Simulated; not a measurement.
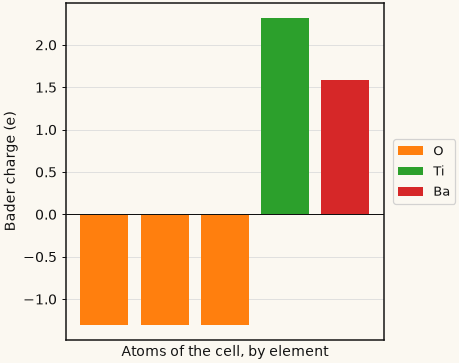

Bader charges of the atoms (positive: electrons lost).

The material is BaTiO₃, space group Pm-3m (No. 221), 5 atoms in the cell, a database entry, rescaled.

DFT with r2SCAN, PAW plane waves, no spin polarisation, 6×6×6 k mesh, 500 eV cutoff, Fermi-Dirac smearing of 0.1 eV.

Question: What are the charges by element?

Answer: The Bader charges are Ti +2.32 e, Ba +1.59 e and O −1.30 e. Summed over the cell, Ti gives up most (2.3 e) and O takes most (3.9 e).

The cell is at −9 GPa in this functional.

Run time: the run behind this (5 atoms in its input) took 29 s of wall time on one thread (processor not recorded). The program was a development build.
